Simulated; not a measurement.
## Geometry relaxation of Zn$_{16}$Se$_{17}$ (charge −1) (part 4 of 4)

The same run, continued: Zn$_{16}$Se$_{17}$ (defect cell, 33 atoms in the cell, total charge −1); DFT PBE, scalar-relativistic, plane waves, PAW, spin-polarised; cutoff 420 eV, 2×2×2 k-mesh, Gaussian smearing of 0.01 eV, collinear spins. The structure derives from a Materials Project entry. It belongs to a series of runs on one base structure; here: Se interstitial, charge -1, atoms relaxed at the host's cell.

Trajectory as extended XYZ, continued
```
33
Lattice="5.7318 -5.7318 -5.7318 -5.7318 -5.7318 5.7318 -5.7318 5.7318 -5.7318" Properties=species:S:1:pos:R:3:forces:R:3 step=5 energy=-146090.24608 accepted=F
Zn   -2.9360   -0.1432   -2.7234    0.2137   0.0917  -0.1384
Zn   -2.6944   -2.8116   -0.1065    0.0010  -0.0194   0.2021
Zn   -2.9305   -5.5861    2.7470   -0.0647   0.0006   0.0060
Zn   -5.6574    2.8831   -2.9120   -0.0044   0.0724  -0.0774
Zn   -2.7069    2.8735   -5.8015   -0.0370  -0.0064   0.0735
Zn   -5.6119   -0.0842   -0.1867    0.0451  -0.0844  -0.0329
Zn   -5.7018   -2.8835    2.7389   -0.0040   0.0087   0.0356
Zn    2.8699   -5.6793   -2.8908   -0.0124  -0.0394  -0.0097
Zn   -5.5498   -5.5786   -5.6768    0.0417  -0.0202  -0.0039
Zn   -2.7859   -2.8607   -5.7264   -0.0175  -0.0639   0.0524
Zn   -2.5675   -5.9000   -2.9671   -0.0299  -0.0083  -0.1233
Zn   -0.0555   -2.8786   -2.8784    0.0693   0.0565  -0.0307
Zn    2.8915   -2.8383   -5.7654    0.0156   0.0804   0.0728
Zn    0.0904   -5.6567   -0.0430    0.0249  -0.0243   0.0103
Zn   -5.8335   -2.8264   -2.8969    0.1508  -0.0040   0.1226
Zn   -0.2076   -0.1443   -5.6570    0.0589  -0.2036   0.1579
Se   -4.2426    1.4783   -1.4728   -0.0637  -0.0600   0.0360
Se   -4.1920   -1.4061    1.3845   -0.0231   0.0175  -0.0296
Se   -4.2506   -4.1804    4.2584    0.0228   0.0266  -0.0150
Se   -1.4512   -1.4703   -7.2488   -0.0003   0.0170  -0.0571
Se   -4.1774    4.3185   -4.3259   -0.0935  -0.0124   0.0227
Se   -1.1695   -4.3434   -4.5385   -0.1867   0.1058   0.1250
Se   -1.2813   -7.2129   -1.4130   -0.0283  -0.0071  -0.0044
Se    1.4902   -4.2235   -1.4692   -0.0265  -0.0616  -0.0053
Se    4.3096   -4.2749   -4.3339    0.0012   0.0024  -0.0156
Se   -4.3088   -1.4082   -4.3476    0.0038  -0.0077   0.0329
Se   -5.4363   -3.7292   -0.6336    0.2920   0.1385  -0.3696
Se   -1.1781   -1.2439   -1.3759   -0.1813  -0.0547  -0.0326
Se    1.4189   -1.4204   -4.3301    0.0616   0.0197  -0.0935
Se   -1.3595   -4.2607    1.3866   -0.0612   0.0830  -0.0790
Se   -7.2963   -1.2514   -1.5714    0.1307   0.0654  -0.0182
Se   -1.6228    1.3910   -4.1202   -0.0303  -0.0616   0.0517
Se   -3.1250   -3.7296   -2.2992   -0.2687  -0.0476   0.1347
33
Lattice="5.7318 -5.7318 -5.7318 -5.7318 -5.7318 5.7318 -5.7318 5.7318 -5.7318" Properties=species:S:1:pos:R:3:forces:R:3 step=6 energy=-146090.28974
Zn   -2.8954   -0.0775   -2.7848    0.1018   0.0564  -0.0179
Zn   -2.5841   -2.7620   -0.0332   -0.0270  -0.0543   0.0015
Zn   -2.9304   -5.5762    2.7596   -0.0044  -0.0090   0.0202
Zn   -5.6706    2.8864   -2.8863    0.0000   0.0099  -0.0147
Zn   -2.7794    2.8979   -5.7884    0.0378  -0.0227  -0.0123
Zn   -5.6198   -0.0606   -0.1458   -0.0193  -0.0004  -0.0269
Zn   -5.6943   -2.8820    2.7402   -0.0214  -0.0088   0.0061
Zn    2.8658   -5.7010   -2.9030   -0.0054  -0.0013   0.0170
Zn   -5.5705   -5.5774   -5.7024   -0.0064  -0.0193  -0.0269
Zn   -2.8073   -2.8760   -5.6909    0.0106  -0.0289   0.0247
Zn   -2.5659   -5.9139   -3.0091   -0.0361   0.1053   0.0096
Zn    0.0165   -2.8404   -2.8896   -0.0257  -0.0088   0.0205
Zn    2.9012   -2.8451   -5.7897    0.0073   0.0077   0.0048
Zn    0.0965   -5.6970   -0.0368    0.0061   0.0002  -0.0158
Zn   -5.9280   -2.7645   -2.9197    0.0710  -0.0298   0.0859
Zn   -0.2096   -0.1796   -5.6535    0.0367   0.0540  -0.0029
Se   -4.2507    1.4676   -1.4721   -0.0083  -0.0008   0.0198
Se   -4.1958   -1.4261    1.3653    0.0129  -0.0261  -0.0138
Se   -4.2517   -4.1753    4.2608   -0.0004  -0.0068  -0.0057
Se   -1.4801   -1.4867   -7.2362   -0.0046  -0.0220  -0.0295
Se   -4.2250    4.3292   -4.3165   -0.0121  -0.0096   0.0091
Se   -1.1936   -4.3165   -4.4760   -0.0481  -0.0006  -0.0220
Se   -1.2857   -7.2172   -1.4351    0.0140  -0.0420   0.0136
Se    1.4838   -4.2489   -1.4693   -0.0043  -0.0198  -0.0079
Se    4.2921   -4.2806   -4.3477   -0.0187   0.0074  -0.0287
Se   -4.3071   -1.4253   -4.3072   -0.0303  -0.0523  -0.0146
Se   -5.3712   -3.7973   -0.7736   -0.1454   0.0452   0.0043
Se   -1.1923   -1.2419   -1.4152    0.0233   0.0720  -0.0065
Se    1.4588   -1.4041   -4.3588   -0.0060  -0.0015   0.0007
Se   -1.3308   -4.2793    1.4055   -0.0143   0.0489  -0.0102
Se   -7.3055   -1.2333   -1.5298   -0.0086   0.0379   0.0141
Se   -1.5828    1.4143   -4.1926   -0.0131  -0.0461   0.0722
Se   -3.1465   -3.7921   -2.1647    0.1384  -0.0337  -0.0676
33
Lattice="5.7318 -5.7318 -5.7318 -5.7318 -5.7318 5.7318 -5.7318 5.7318 -5.7318" Properties=species:S:1:pos:R:3:forces:R:3 step=7 energy=-146090.29751
Zn   -2.8852   -0.0882   -2.7481    0.0346   0.0053  -0.0253
Zn   -2.6553   -2.8052   -0.0386   -0.0379   0.0155   0.0964
Zn   -2.9351   -5.5726    2.7569   -0.0219  -0.0024  -0.0065
Zn   -5.6589    2.8902   -2.9031    0.0032   0.0259  -0.0208
Zn   -2.7183    2.8753   -5.8091   -0.0085  -0.0060   0.0031
Zn   -5.6335   -0.0651   -0.1704    0.0387  -0.0486  -0.0237
Zn   -5.7102   -2.8816    2.7530    0.0022   0.0428   0.0364
Zn    2.8643   -5.6974   -2.9046    0.0188  -0.0160  -0.0066
Zn   -5.5657   -5.5795   -5.7041    0.0077  -0.0082   0.0113
Zn   -2.7951   -2.8758   -5.7051   -0.0042   0.0146   0.0171
Zn   -2.5884   -5.8976   -2.9993   -0.0571  -0.0286  -0.0502
Zn   -0.0252   -2.8577   -2.8739    0.0218   0.0218   0.0006
Zn    2.8940   -2.8385   -5.7777    0.0185   0.0078   0.0190
Zn    0.1002   -5.6881   -0.0353   -0.0066  -0.0258   0.0017
Zn   -5.8584   -2.8023   -2.9150    0.0802   0.0292  -0.0194
Zn   -0.1943   -0.1622   -5.6614    0.0382  -0.0691   0.0412
Se   -4.2520    1.4687   -1.4685   -0.0059   0.0180   0.0125
Se   -4.2153   -1.4172    1.3743    0.0106  -0.0102  -0.0219
Se   -4.2528   -4.1705    4.2612   -0.0026  -0.0081  -0.0150
Se   -1.4661   -1.4840   -7.2456    0.0039   0.0224  -0.0210
Se   -4.2074    4.3146   -4.3416    0.0259   0.0116   0.0400
Se   -1.1933   -4.3281   -4.5028   -0.0120   0.0306  -0.0045
Se   -1.3006   -7.2053   -1.4270    0.0316  -0.0336   0.0082
Se    1.4868   -4.2498   -1.4704    0.0050   0.0265  -0.0035
Se    4.3018   -4.2746   -4.3467   -0.0195  -0.0139  -0.0117
Se   -4.2868   -1.4137   -4.3161   -0.0334  -0.0292  -0.0143
Se   -5.4439   -3.7536   -0.7291    0.2075   0.0214  -0.1055
Se   -1.2035   -1.2514   -1.3780    0.0136   0.0280  -0.0215
Se    1.4458   -1.4125   -4.3445   -0.0406   0.0172   0.0044
Se   -1.3372   -4.2718    1.4021   -0.0271   0.0234  -0.0242
Se   -7.2920   -1.2323   -1.5683   -0.0008   0.0032   0.0263
Se   -1.5886    1.3976   -4.1502   -0.0346  -0.0187   0.0176
Se   -3.0896   -3.7521   -2.2099   -0.2495  -0.0467   0.0599
33
Lattice="5.7318 -5.7318 -5.7318 -5.7318 -5.7318 5.7318 -5.7318 5.7318 -5.7318" Properties=species:S:1:pos:R:3:forces:R:3 step=8 energy=-146090.31871
Zn   -2.8918   -0.0726   -2.7672    0.0299   0.0739  -0.0294
Zn   -2.7867   -2.8316   -0.0821   -0.0274  -0.0370   0.0190
Zn   -2.9222   -5.5901    2.7716    0.0433   0.0155   0.0300
Zn   -5.6794    2.8768   -2.9334   -0.0187  -0.0091   0.0099
Zn   -2.7010    2.8731   -5.8169   -0.0276   0.0129   0.0154
Zn   -5.6186   -0.0541   -0.1574   -0.0192   0.0486   0.0077
Zn   -5.7027   -2.8525    2.7796    0.0092  -0.0227  -0.0285
Zn    2.8907   -5.6704   -2.8937   -0.0126   0.0143  -0.0054
Zn   -5.5817   -5.6022   -5.7111   -0.0271   0.0073  -0.0340
Zn   -2.7929   -2.8476   -5.7182   -0.0130  -0.0207   0.0144
Zn   -2.6290   -5.9378   -3.0284    0.0443  -0.0046  -0.0272
Zn   -0.0357   -2.8499   -2.8667    0.0325   0.0149  -0.0067
Zn    2.9166   -2.8553   -5.7460    0.0090  -0.0060  -0.0044
Zn    0.0721   -5.6602   -0.0538    0.0134   0.0183   0.0061
Zn   -5.7222   -2.8223   -2.8758    0.0214  -0.0526  -0.0086
Zn   -0.1559   -0.2028   -5.6315   -0.0220  -0.0111   0.0262
Se   -4.2517    1.4888   -1.4683   -0.0016  -0.0360  -0.0005
Se   -4.2124   -1.3770    1.4060    0.0011   0.0091   0.0131
Se   -4.2514   -4.1812    4.2661    0.0009  -0.0154  -0.0003
Se   -1.4417   -1.4633   -7.2513   -0.0108  -0.0335   0.0062
Se   -4.2219    4.2856   -4.3677    0.0115  -0.0251  -0.0286
Se   -1.2072   -4.3118   -4.4967    0.0343  -0.0359  -0.0574
Se   -1.3212   -7.1950   -1.4244   -0.0054   0.0048  -0.0001
Se    1.4889   -4.2304   -1.4725   -0.0050  -0.0198   0.0001
Se    4.3558   -4.2620   -4.3088   -0.0091   0.0177  -0.0126
Se   -4.2905   -1.3694   -4.3564    0.0023   0.0139  -0.0109
Se   -5.3755   -3.7753   -0.6239    0.0433   0.1102  -0.0104
Se   -1.2531   -1.2738   -1.3768   -0.0331  -0.0445  -0.0121
Se    1.4621   -1.4350   -4.3123   -0.0095  -0.0293   0.0025
Se   -1.3966   -4.2553    1.3604    0.0114   0.0071   0.0158
Se   -7.2431   -1.2549   -1.5701    0.0277  -0.0196   0.0089
Se   -1.5694    1.4122   -4.1530   -0.0672  -0.0475   0.1020
Se   -3.1903   -3.7848   -2.3162   -0.0264   0.1023   0.0001
33
Lattice="5.7318 -5.7318 -5.7318 -5.7318 -5.7318 5.7318 -5.7318 5.7318 -5.7318" Properties=species:S:1:pos:R:3:forces:R:3 step=9 energy=-146090.32559
Zn   -2.9046   -0.0648   -2.7684   -0.0198   0.0213  -0.0262
Zn   -2.9266   -2.8801   -0.1045    0.1058  -0.0239   0.1059
Zn   -2.8957   -5.6139    2.7949    0.0774   0.0179   0.0306
Zn   -5.6943    2.8735   -2.9559   -0.0268  -0.0075   0.0196
Zn   -2.6764    2.8644   -5.8202   -0.0767   0.0362   0.0418
Zn   -5.6033   -0.0471   -0.1558   -0.0183   0.0406   0.0351
Zn   -5.6994   -2.8340    2.8031    0.0342  -0.0283  -0.0616
Zn    2.9154   -5.6438   -2.8834   -0.0302   0.0144  -0.0170
Zn   -5.6108   -5.6341   -5.7339   -0.0491   0.0130  -0.0390
Zn   -2.7955   -2.8325   -5.7327   -0.0374  -0.0148   0.0224
Zn   -2.6650   -5.9493   -3.0580    0.0939   0.0187  -0.0258
Zn   -0.0440   -2.8495   -2.8655    0.0578   0.0201  -0.0238
Zn    2.9354   -2.8622   -5.7260    0.0039   0.0058  -0.0098
Zn    0.0502   -5.6288   -0.0678    0.0228   0.0268   0.0202
Zn   -5.5834   -2.8667   -2.8548   -0.2313  -0.0165  -0.1454
Zn   -0.1230   -0.2128   -5.6020   -0.0645   0.0389   0.0183
Se   -4.2525    1.5056   -1.4675    0.0004  -0.0468  -0.0056
Se   -4.2154   -1.3373    1.4427    0.0183   0.0426   0.0513
Se   -4.2524   -4.2016    4.2678    0.0036   0.0074   0.0100
Se   -1.4205   -1.4445   -7.2457    0.0199  -0.0167   0.0023
Se   -4.2302    4.2629   -4.3990   -0.0125  -0.0335  -0.0428
Se   -1.2043   -4.2998   -4.5151   -0.0133  -0.0542   0.0052
Se   -1.3410   -7.1735   -1.4292   -0.0556   0.0354   0.0059
Se    1.4932   -4.2151   -1.4738   -0.0048  -0.0115   0.0030
Se    4.3980   -4.2520   -4.2897   -0.0099   0.0290  -0.0120
Se   -4.2893   -1.3269   -4.3972    0.0060   0.0504  -0.0183
Se   -5.3280   -3.7563   -0.5168   -0.0182  -0.0540   0.0908
Se   -1.3139   -1.3203   -1.3720   -0.0124  -0.0170   0.0170
Se    1.4754   -1.4512   -4.2847    0.0202  -0.0405  -0.0021
Se   -1.4412   -4.2414    1.3372    0.0327  -0.0004   0.0318
Se   -7.1830   -1.2936   -1.5773   -0.0013   0.0095  -0.0254
Se   -1.5734    1.4201   -4.1221    0.0224  -0.0204   0.0023
Se   -3.2605   -3.7757   -2.4236    0.1627  -0.0419  -0.0583
33
Lattice="5.7318 -5.7318 -5.7318 -5.7318 -5.7318 5.7318 -5.7318 5.7318 -5.7318" Properties=species:S:1:pos:R:3:forces:R:3 step=10 energy=-146090.35455
Zn   -2.9196   -0.0631   -2.7936    0.0041  -0.0090  -0.0044
Zn   -2.8789   -2.8952   -0.0924    0.0066  -0.0191   0.0063
Zn   -2.8598   -5.6237    2.8209   -0.0010   0.0044   0.0012
Zn   -5.6991    2.8860   -2.9227    0.0027  -0.0056  -0.0024
Zn   -2.7461    2.8874   -5.7850   -0.0137   0.0019   0.0043
Zn   -5.5854   -0.0594   -0.1426   -0.0096  -0.0078   0.0110
Zn   -5.6794   -2.8415    2.7728    0.0053   0.0004   0.0005
Zn    2.9148   -5.6326   -2.8692   -0.0018   0.0045  -0.0013
Zn   -5.6418   -5.6315   -5.7611   -0.0040   0.0040  -0.0075
Zn   -2.8243   -2.8385   -5.7099   -0.0058  -0.0035   0.0002
Zn   -2.6254   -5.9379   -3.0940    0.0087   0.0151  -0.0046
Zn   -0.0113   -2.8374   -2.8940    0.0040  -0.0029   0.0003
Zn    2.9295   -2.8499   -5.7537   -0.0006   0.0008   0.0011
Zn    0.0447   -5.6277   -0.0729    0.0053   0.0005   0.0028
Zn   -5.6324   -2.8929   -2.8542   -0.0042  -0.0186  -0.0053
Zn   -0.1478   -0.2037   -5.5792   -0.0041   0.0095   0.0093
Se   -4.2539    1.4928   -1.4701    0.0088   0.0049  -0.0031
Se   -4.1888   -1.3319    1.4538    0.0071   0.0015  -0.0044
Se   -4.2520   -4.2084    4.2641    0.0020   0.0022  -0.0048
Se   -1.4322   -1.4427   -7.2223   -0.0101   0.0008   0.0068
Se   -4.2604    4.2863   -4.3858   -0.0005  -0.0039  -0.0058
Se   -1.1888   -4.2992   -4.5308   -0.0130  -0.0028   0.0111
Se   -1.3380   -7.1727   -1.4504    0.0047  -0.0030  -0.0058
Se    1.4817   -4.2113   -1.4719    0.0060   0.0041   0.0028
Se    4.3765   -4.2506   -4.3069   -0.0060  -0.0040  -0.0019
Se   -4.3179   -1.3291   -4.3940   -0.0002   0.0032  -0.0053
Se   -5.2612   -3.7702   -0.4877    0.0069   0.0127   0.0052
Se   -1.3210   -1.3298   -1.3982   -0.0099   0.0045   0.0043
Se    1.4964   -1.4394   -4.2934   -0.0065  -0.0011   0.0115
Se   -1.4171   -4.2453    1.3628   -0.0008  -0.0030   0.0015
Se   -7.1804   -1.3220   -1.5455    0.0035  -0.0040   0.0000
Se   -1.5834    1.4283   -4.1347    0.0130  -0.0001  -0.0160
Se   -3.2571   -3.7754   -2.4552    0.0032   0.0134  -0.0076
33
Lattice="5.7318 -5.7318 -5.7318 -5.7318 -5.7318 5.7318 -5.7318 5.7318 -5.7318" Properties=species:S:1:pos:R:3:forces:R:3 step=11 energy=-146090.35455
Zn   -2.9196   -0.0631   -2.7936    0.0041  -0.0090  -0.0043
Zn   -2.8789   -2.8952   -0.0924    0.0065  -0.0190   0.0063
Zn   -2.8598   -5.6237    2.8209   -0.0010   0.0044   0.0011
Zn   -5.6991    2.8860   -2.9227    0.0027  -0.0056  -0.0024
Zn   -2.7461    2.8874   -5.7850   -0.0137   0.0019   0.0043
Zn   -5.5854   -0.0594   -0.1426   -0.0096  -0.0079   0.0109
Zn   -5.6794   -2.8415    2.7728    0.0053   0.0004   0.0005
Zn    2.9148   -5.6326   -2.8692   -0.0018   0.0045  -0.0013
Zn   -5.6418   -5.6315   -5.7611   -0.0040   0.0040  -0.0074
Zn   -2.8243   -2.8385   -5.7099   -0.0058  -0.0036   0.0002
Zn   -2.6254   -5.9379   -3.0940    0.0087   0.0150  -0.0046
Zn   -0.0113   -2.8374   -2.8940    0.0040  -0.0029   0.0003
Zn    2.9295   -2.8499   -5.7537   -0.0006   0.0008   0.0011
Zn    0.0447   -5.6277   -0.0729    0.0053   0.0005   0.0028
Zn   -5.6324   -2.8929   -2.8542   -0.0041  -0.0186  -0.0053
Zn   -0.1478   -0.2037   -5.5792   -0.0041   0.0095   0.0094
Se   -4.2539    1.4928   -1.4701    0.0088   0.0049  -0.0031
Se   -4.1888   -1.3319    1.4538    0.0071   0.0016  -0.0044
Se   -4.2520   -4.2084    4.2641    0.0020   0.0022  -0.0048
Se   -1.4322   -1.4427   -7.2223   -0.0101   0.0008   0.0067
Se   -4.2604    4.2863   -4.3858   -0.0006  -0.0039  -0.0058
Se   -1.1888   -4.2992   -4.5308   -0.0130  -0.0028   0.0110
Se   -1.3380   -7.1727   -1.4504    0.0047  -0.0031  -0.0058
Se    1.4817   -4.2113   -1.4719    0.0059   0.0041   0.0028
Se    4.3765   -4.2506   -4.3069   -0.0060  -0.0040  -0.0019
Se   -4.3179   -1.3291   -4.3940   -0.0002   0.0033  -0.0053
Se   -5.2612   -3.7702   -0.4877    0.0068   0.0126   0.0052
Se   -1.3210   -1.3298   -1.3982   -0.0099   0.0046   0.0043
Se    1.4964   -1.4394   -4.2934   -0.0065  -0.0011   0.0115
Se   -1.4171   -4.2453    1.3628   -0.0007  -0.0030   0.0016
Se   -7.1804   -1.3220   -1.5455    0.0035  -0.0040   0.0000
Se   -1.5834    1.4283   -4.1347    0.0130  -0.0001  -0.0160
Se   -3.2571   -3.7754   -2.4552    0.0033   0.0134  -0.0076
```

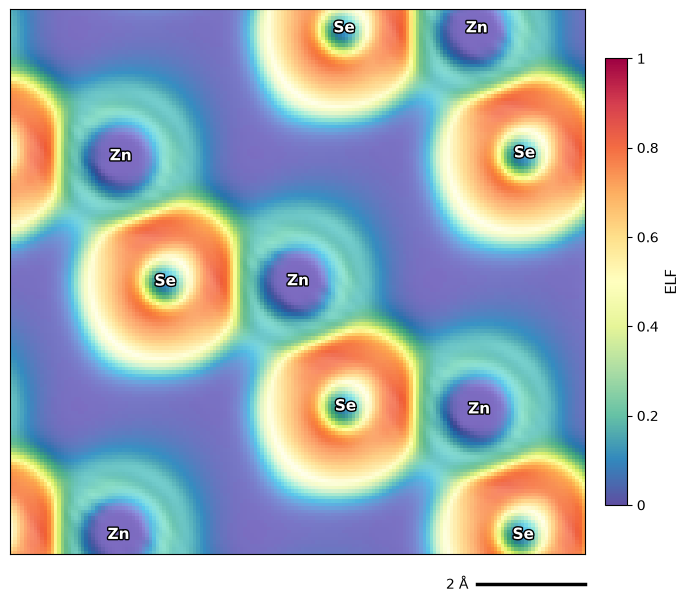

**Figure 1.** Electron localisation function on the (001) plane of the calculation cell. Atoms in the plane: Zn and Se. Zn–Se (2.45 Å): the ELF is about 0.60 at the midpoint. Zn–Se (2.47 Å): the ELF is about 0.60 at the midpoint. The fields are those of the smooth PAW valence density.

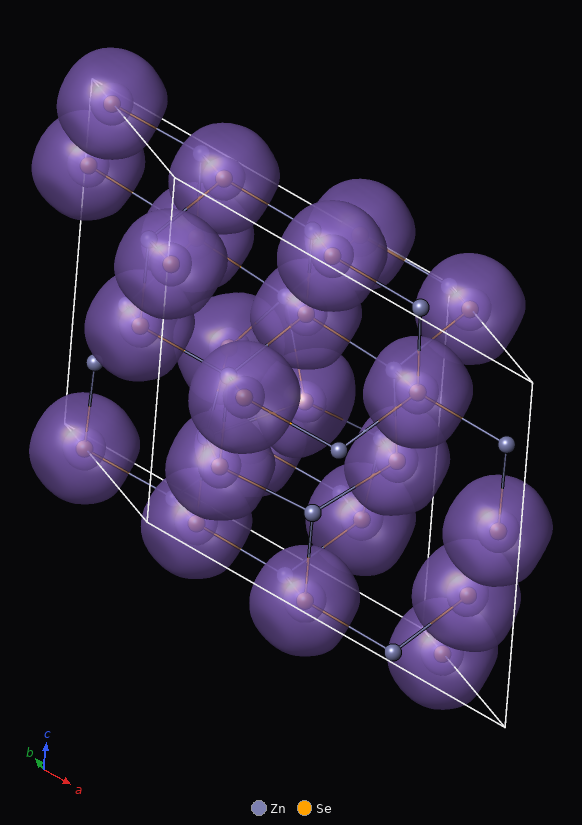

**Figure 2.** Isosurface of the ELF at 0.6 (purple), seen slightly off an axis. Core shells and regions of very low density are left out. Sticks mark near contacts. The outline is the calculation cell. Values along some short contacts: Zn–Se (2.34 Å): the ELF is about 0.55 at the midpoint. Zn–Se (2.41 Å): the ELF is about 0.55 at the midpoint.

Key numbers

```json
{"quantity": "outcome", "value": "converged"}
{"quantity": "electrons treated", "value": "465"}
{"quantity": "free energy", "value": "−146090.3545 eV"}
{"quantity": "Fermi energy", "value": "8.750 eV"}
{"quantity": "gap on the k-point mesh", "value": "0.25 eV"}
{"quantity": "net moment of the cell", "value": "0.00 μB"}
{"quantity": "integrated absolute moment", "value": "0.00 μB"}
{"quantity": "final volume", "value": "753.22 Å³"}
{"quantity": "largest force (length of the vector) at the end", "value": "0.021 eV/Å"}
{"quantity": "wall time", "value": "28 min (CPU time 1.7 h)"}
{"quantity": "peak memory", "value": "4.4 GiB"}
```

Warnings of the run: starting moments were lost or changed. The cell is charged and computed with a neutralising background, so its energy and pressure depend on the cell and aren't those of a real crystal.

Hardware used: 4 threads of Intel Xeon at 2.5 GHz (Skylake/Cascade Lake). The machine was shared with other jobs. The program was a development build.
